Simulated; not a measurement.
# Geometry relaxation, with input and output: Hf$_{17}$S$_{31}$ (charge −1) (part 4 of 4)

Hf$_{17}$S$_{31}$ (defect cell, 48 atoms in the cell, total charge −1); DFT PBE+D3(BJ), scalar-relativistic, plane waves, PAW, spin-polarised; cutoff 420 eV, 2×2×2 k-mesh, Gaussian smearing of 0.01 eV, collinear spins. The structure derives from a Materials Project entry. It belongs to a series of runs on one base structure; here: Hf on a S site (d), charge -1, atoms relaxed at the host's cell.

Output, continued:
```
    - { symbol: S, position: [0.45451715292415423, 0.24767655640555564, 0.9601632961324745] }
    - { symbol: S, position: [0.9534373823816218, 0.745828144290153, 0.9593718054812757] }
    - { symbol: S, position: [0.7061436669899965, 0.12204154402512743, 0.084565256158184] }
--- Löwdin populations: 48 sites ---
  site symbol       q [e]    m [muB]
     0     Hf     25.4094    -0.0000
     1     Hf     25.2907    -0.0000
     2     Hf     25.2844    -0.0000
     3     Hf     25.4740    -0.0000
     4     Hf     25.3847    -0.0000
     5     Hf     25.2903    -0.0000
     6     Hf     25.2949     0.0000
     7     Hf     25.2907    -0.0000
     8     Hf     25.4024    -0.0000
     9     Hf     25.3681     0.0000
    10     Hf     25.4740    -0.0000
    11     Hf     25.3847    -0.0000
    12     Hf     25.3948    -0.0000
    13     Hf     25.3948    -0.0000
    14     Hf     25.2844    -0.0000
    15     Hf     25.2949     0.0000
    16     Hf     25.5864     0.0000
    17      S      6.3235    -0.0000
    18      S      6.3413    -0.0000
    19      S      6.3438    -0.0000
    20      S      6.2975    -0.0000
    21      S      6.2832     0.0000
    22      S      6.2977     0.0000
    23      S      6.3235    -0.0000
    24      S      6.3141    -0.0000
    25      S      6.3137     0.0000
    26      S      6.3438    -0.0000
    27      S      6.2975    -0.0000
    28      S      6.2924     0.0000
    29      S      6.2924     0.0000
    30      S      6.3413    -0.0000
    31      S      6.2977     0.0000
    32      S      6.1288    -0.0000
    33      S      6.3141     0.0000
    34      S      6.3264     0.0000
    35      S      6.1659    -0.0000
    36      S      6.3181     0.0000
    37      S      6.3079     0.0000
    38      S      6.3063     0.0000
    39      S      6.3141     0.0000
    40      S      6.3180     0.0000
    41      S      6.3030    -0.0000
    42      S      6.1659    -0.0000
    43      S      6.3181     0.0000
    44      S      6.2891    -0.0000
    45      S      6.2891    -0.0000
    46      S      6.3264     0.0000
    47      S      6.3063     0.0000
  spilling = 0.003967 (of n_electrons = 629.000000)
```

File populations.tsv:
```
# site	symbol	l	j	q_up	q_dn
# orbitals = lowdin
# n_electrons = 629.000000
# spilling = 0.003967
0	Hf	0_5S	-	0.988506	0.988506
0	Hf	0_6S	-	0.283573	0.283573
0	Hf	1_5P	-	2.997376	2.997376
0	Hf	2_5D	-	1.436671	1.436671
0	Hf	3_4F	-	6.998592	6.998592
1	Hf	0_5S	-	0.988631	0.988631
1	Hf	0_6S	-	0.291888	0.291888
1	Hf	1_5P	-	2.998035	2.998035
1	Hf	2_5D	-	1.368044	1.368044
1	Hf	3_4F	-	6.998766	6.998766
2	Hf	0_5S	-	0.988534	0.988534
2	Hf	0_6S	-	0.291608	0.291608
2	Hf	1_5P	-	2.998044	2.998044
2	Hf	2_5D	-	1.365280	1.365280
2	Hf	3_4F	-	6.998758	6.998758
3	Hf	0_5S	-	0.988521	0.988521
3	Hf	0_6S	-	0.278829	0.278829
3	Hf	1_5P	-	2.998283	2.998283
3	Hf	2_5D	-	1.472835	1.472835
3	Hf	3_4F	-	6.998537	6.998537
4	Hf	0_5S	-	0.988852	0.988852
4	Hf	0_6S	-	0.319599	0.319599
4	Hf	1_5P	-	2.996851	2.996851
4	Hf	2_5D	-	1.388394	1.388394
4	Hf	3_4F	-	6.998665	6.998665
5	Hf	0_5S	-	0.988567	0.988567
5	Hf	0_6S	-	0.292755	0.292755
5	Hf	1_5P	-	2.998107	2.998107
5	Hf	2_5D	-	1.366996	1.366996
5	Hf	3_4F	-	6.998750	6.998750
6	Hf	0_5S	-	0.988541	0.988541
6	Hf	0_6S	-	0.290670	0.290670
6	Hf	1_5P	-	2.998025	2.998025
6	Hf	2_5D	-	1.371487	1.371487
6	Hf	3_4F	-	6.998743	6.998743
7	Hf	0_5S	-	0.988631	0.988631
7	Hf	0_6S	-	0.291888	0.291888
7	Hf	1_5P	-	2.998035	2.998035
7	Hf	2_5D	-	1.368044	1.368044
7	Hf	3_4F	-	6.998766	6.998766
8	Hf	0_5S	-	0.988360	0.988360
8	Hf	0_6S	-	0.284206	0.284206
8	Hf	1_5P	-	2.998015	2.998015
8	Hf	2_5D	-	1.432015	1.432015
8	Hf	3_4F	-	6.998580	6.998580
9	Hf	0_5S	-	0.988787	0.988787
9	Hf	0_6S	-	0.318472	0.318472
9	Hf	1_5P	-	2.996896	2.996896
9	Hf	2_5D	-	1.381192	1.381192
9	Hf	3_4F	-	6.998693	6.998693
10	Hf	0_5S	-	0.988521	0.988521
10	Hf	0_6S	-	0.278829	0.278829
10	Hf	1_5P	-	2.998283	2.998283
10	Hf	2_5D	-	1.472835	1.472835
10	Hf	3_4F	-	6.998537	6.998537
11	Hf	0_5S	-	0.988852	0.988852
11	Hf	0_6S	-	0.319599	0.319599
11	Hf	1_5P	-	2.996851	2.996851
11	Hf	2_5D	-	1.388394	1.388394
11	Hf	3_4F	-	6.998665	6.998665
12	Hf	0_5S	-	0.988581	0.988581
12	Hf	0_6S	-	0.286281	0.286281
12	Hf	1_5P	-	2.997480	2.997480
12	Hf	2_5D	-	1.426466	1.426466
12	Hf	3_4F	-	6.998611	6.998611
13	Hf	0_5S	-	0.988581	0.988581
13	Hf	0_6S	-	0.286281	0.286281
13	Hf	1_5P	-	2.997480	2.997480
13	Hf	2_5D	-	1.426466	1.426466
13	Hf	3_4F	-	6.998611	6.998611
14	Hf	0_5S	-	0.988534	0.988534
14	Hf	0_6S	-	0.291608	0.291608
14	Hf	1_5P	-	2.998044	2.998044
14	Hf	2_5D	-	1.365280	1.365280
14	Hf	3_4F	-	6.998758	6.998758
15	Hf	0_5S	-	0.988541	0.988541
15	Hf	0_6S	-	0.290670	0.290670
15	Hf	1_5P	-	2.998025	2.998025
15	Hf	2_5D	-	1.371487	1.371487
15	Hf	3_4F	-	6.998743	6.998743
16	Hf	0_5S	-	0.990984	0.990984
16	Hf	0_6S	-	0.388789	0.388789
16	Hf	1_5P	-	2.992422	2.992422
16	Hf	2_5D	-	1.422475	1.422475
16	Hf	3_4F	-	6.998529	6.998529
17	S	0_3S	-	0.869381	0.869381
17	S	1_3P	-	2.292394	2.292394
18	S	0_3S	-	0.869931	0.869931
18	S	1_3P	-	2.300711	2.300711
19	S	0_3S	-	0.870224	0.870224
19	S	1_3P	-	2.301689	2.301689
20	S	0_3S	-	0.866750	0.866750
20	S	1_3P	-	2.281984	2.281984
21	S	0_3S	-	0.865557	0.865557
21	S	1_3P	-	2.276034	2.276034
22	S	0_3S	-	0.867227	0.867227
22	S	1_3P	-	2.281638	2.281638
23	S	0_3S	-	0.869381	0.869381
23	S	1_3P	-	2.292394	2.292394
24	S	0_3S	-	0.867761	0.867761
24	S	1_3P	-	2.289264	2.289264
25	S	0_3S	-	0.868080	0.868080
25	S	1_3P	-	2.288778	2.288778
26	S	0_3S	-	0.870224	0.870224
26	S	1_3P	-	2.301689	2.301689
27	S	0_3S	-	0.866750	0.866750
27	S	1_3P	-	2.281984	2.281984
28	S	0_3S	-	0.867600	0.867600
28	S	1_3P	-	2.278618	2.278618
29	S	0_3S	-	0.867600	0.867600
29	S	1_3P	-	2.278618	2.278618
30	S	0_3S	-	0.869931	0.869931
30	S	1_3P	-	2.300711	2.300711
31	S	0_3S	-	0.867227	0.867227
31	S	1_3P	-	2.281638	2.281638
32	S	0_3S	-	0.822395	0.822395
32	S	1_3P	-	2.242010	2.242010
33	S	0_3S	-	0.867947	0.867947
33	S	1_3P	-	2.289080	2.289080
34	S	0_3S	-	0.868419	0.868419
34	S	1_3P	-	2.294771	2.294771
35	S	0_3S	-	0.827761	0.827761
35	S	1_3P	-	2.255209	2.255209
36	S	0_3S	-	0.864856	0.864856
36	S	1_3P	-	2.294184	2.294184
37	S	0_3S	-	0.864444	0.864444
37	S	1_3P	-	2.289497	2.289497
38	S	0_3S	-	0.869041	0.869041
38	S	1_3P	-	2.284114	2.284114
39	S	0_3S	-	0.867947	0.867947
39	S	1_3P	-	2.289080	2.289080
40	S	0_3S	-	0.868741	0.868741
40	S	1_3P	-	2.290258	2.290258
41	S	0_3S	-	0.871222	0.871222
41	S	1_3P	-	2.280279	2.280279
42	S	0_3S	-	0.827761	0.827761
42	S	1_3P	-	2.255209	2.255209
43	S	0_3S	-	0.864856	0.864856
43	S	1_3P	-	2.294184	2.294184
44	S	0_3S	-	0.871183	0.871183
44	S	1_3P	-	2.273384	2.273384
45	S	0_3S	-	0.871183	0.871183
45	S	1_3P	-	2.273384	2.273384
46	S	0_3S	-	0.868419	0.868419
46	S	1_3P	-	2.294771	2.294771
47	S	0_3S	-	0.869041	0.869041
47	S	1_3P	-	2.284114	2.284114
```

Trajectory as extended XYZ (Å, eV, eV/Å), 2 of the 5 frames kept, from step=1 to step=5:
```
48
Lattice="-1.8029 9.3683 -5.7704 1.8029 -9.3683 -5.7704 -9.0147 -3.1228 5.7704" Properties=species:S:1:pos:R:3:forces:R:3 step=1 energy=-295303.85904
Hf   -7.1754   -6.2665    0.0438    0.4275  -0.2468   0.1995
Hf    0.0034   -0.0304   -5.7715    0.0366  -0.0295   0.0538
Hf   -5.4102   -3.1420    0.0307   -0.0188  -0.1529  -0.0507
Hf   -5.4083   -9.3686    0.0310    0.2400   0.1585   0.3421
Hf   -7.2878   -0.0285    0.1196   -0.0827   0.0086  -0.0710
Hf   -9.0281    3.1305    0.0186   -0.0119   0.0069  -0.0281
Hf    1.8326   -9.3598   -5.7741    0.1105   0.0754  -0.0425
Hf   -1.7749   -3.1105   -5.7715    0.0438  -0.0169   0.0538
Hf   -3.5829   -0.0133   -5.8076   -0.1447   0.0836   0.1024
Hf   -3.5528   -0.0307    0.1442   -0.0630   0.0364  -0.0592
Hf   -3.6054   -6.2458    0.0310   -0.0173  -0.2870   0.3421
Hf   -3.6192   -6.1654   -5.6508   -0.0488   0.0674  -0.0710
Hf   -5.4154   -3.1122   -5.7629   -0.0396   0.2087   0.1238
Hf   -1.8154    3.1232   -5.7629   -0.2006  -0.0700   0.1238
Hf    0.0160   -6.2347   -5.7397    0.1230   0.0927  -0.0507
Hf   -1.7955   -3.1528   -0.0037   -0.0101  -0.1334  -0.0425
Hf   -5.3864    1.0280   -2.9672   -0.0786   0.0454  -0.2251
S    -7.1863    4.1427   -1.4386   -0.0217  -0.0482  -0.0204
S    -3.6493    4.1149   -1.4348   -0.0034  -0.0030   0.0131
S    -3.6335   -2.0143   -1.4264    0.0056  -0.0101   0.0198
S    -3.6151   -2.0853   -7.2255   -0.0010  -0.0247  -0.0217
S    -3.6172   -8.3208   -1.4150    0.0064  -0.0037  -0.0389
S    -5.4075   -5.2006   -1.4329   -0.0500   0.1621  -0.0848
S    -8.9837    1.0294   -1.4386    0.0309   0.0429  -0.0204
S     0.0036   -2.0839   -1.4520   -0.0024   0.0014  -0.0037
S     0.0269   -2.0974   -7.2230   -0.0793   0.0458  -0.0709
S    -1.8753    1.0311   -1.4264    0.0115   0.0002   0.0198
S    -1.8045    1.0506   -7.2255    0.0209   0.0132  -0.0217
S    -1.8164   -5.2020   -1.4571    0.0292   0.1441  -0.1118
S    -7.2207   -2.0715    4.3133   -0.1102  -0.0974  -0.1118
S    -7.1912   -2.0198   -1.4348    0.0009   0.0045   0.0131
S    -7.2146   -8.3306   -1.4329   -0.1654  -0.0378  -0.0848
S    -7.2321    2.0936   -4.1650   -0.1469   0.0848  -0.1763
S    -7.2174   -4.1477    1.4821   -0.0124   0.0798  -0.0113
S    -5.4017    5.2128   -4.2829    0.0040   0.0482   0.0279
S    -5.3871   -1.0736   -4.2088    0.0485  -0.0772  -0.0673
S    -5.4191   -1.0240    1.4836    0.0327  -0.0014   0.0220
S    -5.4078   -7.2871   -4.2865   -0.0259   0.0150   0.0215
S    -7.2183   -4.1556   -4.2923   -0.0051  -0.0168   0.0249
S    -0.0167   -4.1667   -4.2883   -0.0753  -0.0291  -0.0113
S    -1.7978   -1.0439   -4.3026    0.0369  -0.0213   0.0057
S    -1.7810   -1.0536  -10.0482    0.0118  -0.0068   0.0048
S    -3.5667    2.0794   -4.2088    0.0911  -0.0034  -0.0673
S    -1.8227   -7.2859   -4.2867    0.0176  -0.0276   0.0220
S    -3.6046   -4.1414   -4.2683    0.0544  -0.0364  -0.0113
S    -9.0333   -1.0531    1.5021    0.0587  -0.0289  -0.0113
S    -9.0182   -1.0511   -4.2829   -0.0397  -0.0275   0.0279
S    -1.8133    5.2062   -4.2923    0.0120   0.0128   0.0249
48
Lattice="-1.8029 9.3683 -5.7704 1.8029 -9.3683 -5.7704 -9.0147 -3.1228 5.7704" Properties=species:S:1:pos:R:3:forces:R:3 step=5 energy=-295303.94368
Hf   -7.1116   -6.3033    0.0405    0.0122  -0.0071   0.0218
Hf    0.0078   -0.0445   -5.7763    0.0005  -0.0163   0.0010
Hf   -5.4054   -3.1660    0.0205    0.0008  -0.0051   0.0056
Hf   -5.3702   -9.3488    0.0888    0.0178  -0.0009   0.0060
Hf   -7.3041   -0.0290    0.0982   -0.0135  -0.0173   0.0221
Hf   -9.0359    3.1350    0.0111    0.0027  -0.0016  -0.0050
Hf    1.8402   -9.3441   -5.7746   -0.0039  -0.0022  -0.0025
Hf   -1.7605   -3.1073   -5.7763    0.0143   0.0077   0.0010
Hf   -3.6085    0.0015   -5.7914   -0.0144   0.0083  -0.0010
Hf   -3.5581   -0.0276    0.1268   -0.0056   0.0032   0.0180
Hf   -3.6034   -6.2887    0.0888    0.0097  -0.0150   0.0060
Hf   -3.6269   -6.1511   -5.6722    0.0082   0.0204   0.0221
Hf   -5.4285   -3.0730   -5.7523    0.0015   0.0122   0.0128
Hf   -1.8559    3.1149   -5.7523   -0.0098  -0.0074   0.0128
Hf    0.0391   -6.2268   -5.7499    0.0048   0.0019   0.0056
Hf   -1.8052   -3.1671   -0.0042   -0.0001   0.0045  -0.0025
Hf   -5.4018    1.0369   -2.9940   -0.0034   0.0019  -0.0086
S    -7.1995    4.1561   -1.4387   -0.0020  -0.0065  -0.0031
S    -3.6426    4.1202   -1.4397   -0.0078  -0.0084   0.0064
S    -3.6294   -2.0270   -1.4296   -0.0020   0.0035   0.0057
S    -3.6205   -2.0757   -7.2147    0.0041  -0.0104   0.0028
S    -3.6242   -8.3168   -1.4181    0.0032  -0.0019   0.0010
S    -5.3893   -5.2014   -1.4389    0.0004   0.0095  -0.0158
S    -9.0020    1.0342   -1.4387    0.0046   0.0050  -0.0031
S    -0.0024   -2.0805   -1.4464   -0.0039   0.0023  -0.0010
S     0.0301   -2.0992   -7.2249   -0.0019   0.0011  -0.0039
S    -1.8622    1.0339   -1.4296   -0.0040   0.0000   0.0057
S    -1.8156    1.0506   -7.2147    0.0110   0.0016   0.0028
S    -1.8299   -5.1994   -1.4522   -0.0016  -0.0030  -0.0197
S    -7.2297   -2.0611    4.3182    0.0018   0.0029  -0.0197
S    -7.1925   -2.0283   -1.4397    0.0034   0.0110   0.0064
S    -7.2048   -8.3459   -1.4389   -0.0080  -0.0051  -0.0158
S    -7.2574    2.1082   -4.1484   -0.0062   0.0036  -0.0064
S    -7.2135   -4.1491    1.4714   -0.0028   0.0127  -0.0028
S    -5.4041    5.2166   -4.2695   -0.0064   0.0067   0.0094
S    -5.3689   -1.0908   -4.1835    0.0049  -0.0055  -0.0084
S    -5.4238   -1.0199    1.4615    0.0013   0.0001  -0.0138
S    -5.4100   -7.2858   -4.3038   -0.0025   0.0014  -0.0094
S    -7.2209   -4.1546   -4.2910   -0.0040  -0.0078   0.0036
S    -0.0135   -4.1694   -4.2990   -0.0124  -0.0039  -0.0028
S    -1.7909   -1.0479   -4.3041    0.0020  -0.0012  -0.0081
S    -1.7883   -1.0494  -10.0610   -0.0012   0.0007  -0.0008
S    -3.5428    2.0722   -4.1835    0.0072  -0.0015  -0.0084
S    -1.8286   -7.2840   -4.3089    0.0006  -0.0012  -0.0138
S    -3.5957   -4.1419   -4.2818    0.0001  -0.0051  -0.0075
S    -9.0285   -1.0606    1.4886    0.0045   0.0025  -0.0075
S    -9.0227   -1.0509   -4.2695   -0.0090   0.0022   0.0094
S    -1.8154    5.2080   -4.2910    0.0047   0.0073   0.0036
```

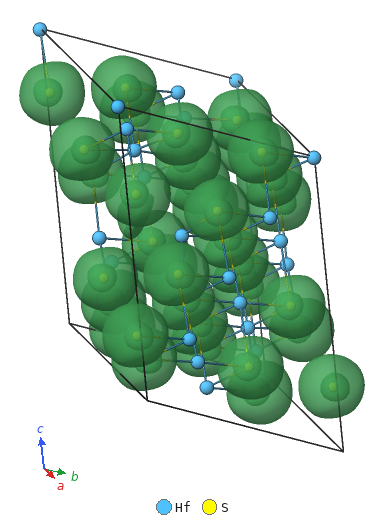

**Figure 1.** Isosurface of the electron localisation function at 0.7 (green), seen slightly off an axis. Core shells and regions of very low density are left out. Sticks mark near contacts. The outline is the calculation cell. Profiles from the grid: Hf–S (2.43 Å): the ELF is about 0.30 at the midpoint. Hf–S (2.48 Å): the ELF is about 0.25 at the midpoint. Core electrons are frozen (PAW), so the fields are smoothed inside the atomic spheres.

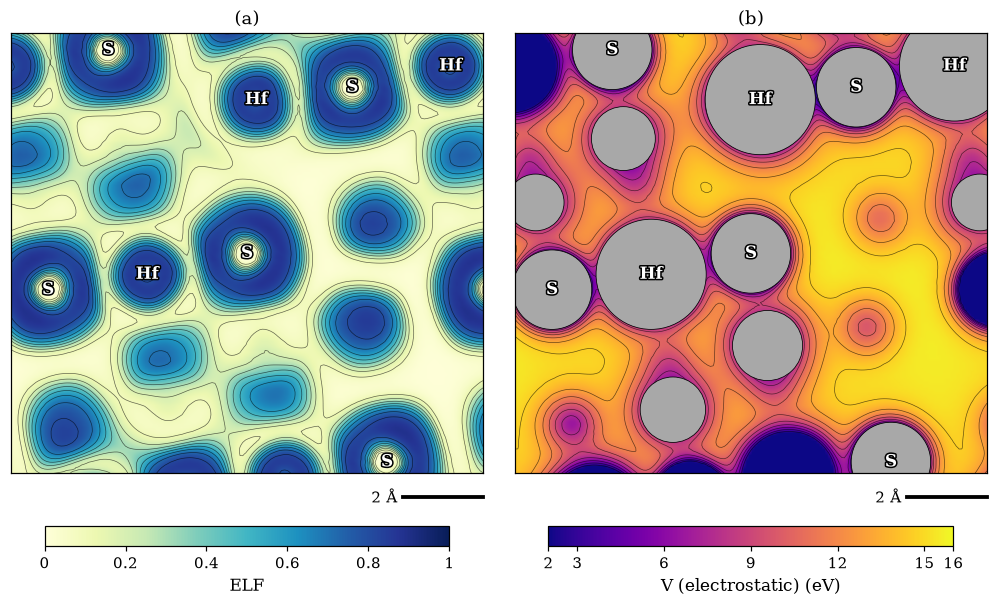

**Figure 2.** (a) electron localisation function; (b) electrostatic potential (local pseudopotential plus Hartree) felt by an electron on the (101̄) plane of the calculation cell. Grey discs, where drawn, cover atomic cores. Atoms in the plane: Hf and S. Hf–S (2.44 Å): the ELF is about 0.35 at the midpoint. Hf–S (2.53 Å): the ELF is about 0.25 at the midpoint. Hf–S (2.56 Å): the ELF is about 0.40 at the midpoint. The strong features right at Hf lie inside the PAW spheres (semicore, d or f shells) and say nothing about bonding. Outside the cores the potential energy rises away from the atoms and is highest about 2.1 Å from the nearest atoms; outside the discs it spans about 13 eV, and its zero is arbitrary.
